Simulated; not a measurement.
SbSI

The calculation's input:

```
crystal:
  lattice:
    - [9.150549, 0.0, 0.0]
    - [0.0, 10.702902, 0.0]
    - [0.0, 0.0, 4.14322]
  atoms:
    - { symbol: Sb, position: [0.604376, 0.377816, 0.281016] }
    - { symbol: Sb, position: [0.395624, 0.622184, 0.781016] }
    - { symbol: Sb, position: [0.895624, 0.877816, 0.781016] }
    - { symbol: Sb, position: [0.104376, 0.122184, 0.281016] }
    - { symbol: S, position: [0.350023, 0.459803, 0.267326] }
    - { symbol: S, position: [0.649977, 0.540197, 0.767326] }
    - { symbol: S, position: [0.149977, 0.959803, 0.767326] }
    - { symbol: S, position: [0.850023, 0.040197, 0.267326] }
    - { symbol: I, position: [0.009848, 0.68223, 0.260958] }
    - { symbol: I, position: [0.990152, 0.31777, 0.760958] }
    - { symbol: I, position: [0.490152, 0.18223, 0.760958] }
    - { symbol: I, position: [0.509848, 0.81777, 0.260958] }
kpoints:
  mp_grid:
    grid: [4, 2, 6]
  band_path:
    path:
      - [0.0, 0.0, 0.0]
      - [0.5, 0.0, 0.0]
      - [0.5, 0.5, 0.0]
      - [0.0, 0.5, 0.0]
      - [0.0, 0.0, 0.0]
      - [0.0, 0.0, 0.5]
    npoints: 8
hamiltonian:
  xc: pbesol
scf:
  n_extra_bands: 8
  occupations:
    method: fixed
output:
  write_density: true
  write_potential: true
  volumetric_format: npy
  elf: true
  eigenvalues: true
```

Command:

```sh
python sbsi_bands.py
```

Below, planes, directions and counts refer to the conventional cell (a = 9.15 Å, b = 10.70 Å, c = 4.14 Å, α = 90.00°, β = 90.00°, γ = 90.00°).

Space group Pna2₁; a cell that goes back to a database of computed crystals (as listed there, or changed since), not necessarily the ambient phase.

Computed with DFT PBEsol, plane waves, PAW.

What will maps of the valence pseudo-density and electron localisation function show?

Answer. Sb–S (2.49 Å): ρ at the midpoint is about 0.55 e/Å³; the ELF peaks at about 0.85 in the valence shell of S, 0.8 Å from its nucleus, and is about 0.65 at the midpoint.

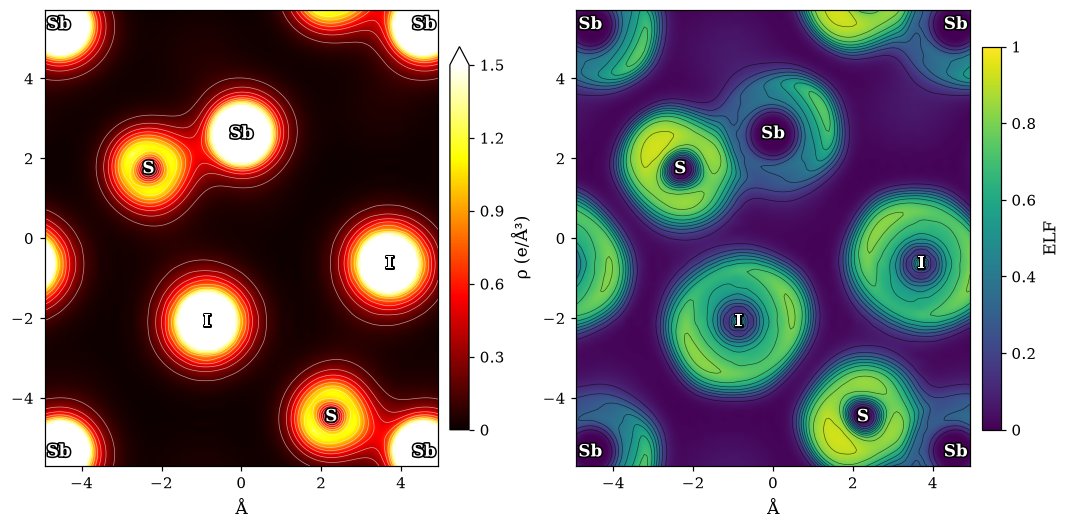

Computed valence pseudo-density and electron localisation function on the (001) plane of the conventional cell, in this order. 

The density is the valence pseudo-density of a PAW calculation; it isn't the true density close to the nuclei.

Run time: the run behind this (12 atoms in its input) needed 2.5 min (wall time) on one thread of Arm Neoverse V2. The host was shared, so the time is rough. The program was a development build.
